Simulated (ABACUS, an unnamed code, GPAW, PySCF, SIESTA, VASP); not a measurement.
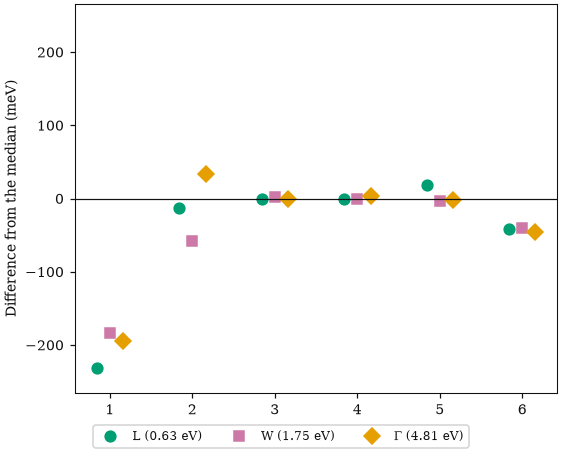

Lowest conduction level at each named k point, counted from the valence-band top at L, for rocksalt SnS, space group Fm-3m, 2 atoms in the primitive cell; cubic a = 5.800 Å. Six programs ran PBE (no spin polarisation, no spin-orbit coupling) on the same cell and 8×8×8 k mesh. The plot shows each result less the median of the plane-wave runs, which the legend gives.

Q: The programs are ABACUS LCAO, the unnamed code, GPAW, PySCF, SIESTA and VASP. Which number lies farthest out, and which program is it likely to be?

A: Number 1, off by −231 meV at L; it is ABACUS LCAO (local basis). The numbers: 1 ABACUS LCAO; 2 PySCF; 3 VASP; 4 the unnamed code; 5 GPAW; 6 SIESTA.

The plane-wave programs (unnamed code, VASP and GPAW) agree within 20 meV at these points. PySCF departs by up to −58 meV (at W), SIESTA departs by up to −46 meV (at Γ) and ABACUS LCAO departs by up to −231 meV (at L).

```csv
program,kind,valence electrons,L (eV),W (eV),Γ (eV)
ABACUS LCAO,local basis,20,0.400,1.562,4.615
PySCF,local basis,10,0.618,1.688,4.844
VASP,plane waves,20,0.630,1.748,4.810
unnamed code,plane waves,20,0.631,1.746,4.813
GPAW,plane waves,20,0.649,1.743,4.808
SIESTA,local basis,20,0.589,1.706,4.764
```

Settings. PseudoDojo NC SR 0.4.1 PBE standard, DZP LCAO (the cutoffs set its grid) basis, Fermi-Dirac smearing of 0.05 eV (ABACUS). DZVP-MOLOPT-SR/GTH-PBE (potentials made for PBE), 8×8×8 k mesh in the self-consistent step, Fermi-Dirac smearing of 0.05 eV (PySCF). VASP PAW PBE potentials, release 64 (Sn_d, S), 520 eV cutoff, Fermi-Dirac smearing of 0.05 eV (VASP). Unnamed-code PAW, 420 eV cutoff, Fermi-Dirac smearing of 0.05 eV (unnamed code). GPAW PAW data sets (gpaw-data 1.2.1), 600 eV cutoff, Fermi-Dirac smearing of 0.05 eV (GPAW 26.7.0). PseudoDojo 0.4 standard (PBE files), Fermi-Dirac smearing of 0.05 eV (SIESTA 5.4.2).

Spin-orbit coupling is left out, which matters for Sn. LDA, GGA and most meta-GGA functionals understate gaps. The usual form of SnS is layered orthorhombic. PySCF, SIESTA and ABACUS LCAO: the basis of atomic orbitals isn't converged, which shifts gaps and empty levels. ABACUS LCAO: the atomic orbitals were generated for these runs and aren't a published set.

Run times:

|  | ABACUS | unnamed code | GPAW | PySCF | SIESTA | VASP |
| --- | --- | --- | --- | --- | --- | --- |
| wall time | – | 1.9 s | – | – | – | – |
| run on | 4 cores (one MPI rank each) | 1 thread | 1 thread | 2 threads | 1 thread | 1 core |
| processor | AMD EPYC 7B13 (Zen 3) | Intel Xeon at 2.3 GHz | Intel Xeon Platinum 8259CL (Skylake/Cascade Lake) | Arm Neoverse V1 | Arm Neoverse V2 | Intel Xeon Platinum 8488C (Sapphire Rapids) |
| launch command | `OMP_NUM_THREADS=1 mpirun -np 4 abacus > log` | `dft run input.yaml --threads 1 --pin off --max-ram 3584MiB --backend cpu --events-out ev --progress --plain --runs-dir out` | `OMP_NUM_THREADS=1 python run.py` | `OMP_NUM_THREADS=2 python -u run.py > log` | `siesta SnS.fdf > SnS.out 2>&1` | `mpirun -np 1 vasp_std > vasp.out` |

Each time is that of a single run on a host shared with other jobs, which can slow it. A time includes anything else that the run computed. The unnamed code was a development build.
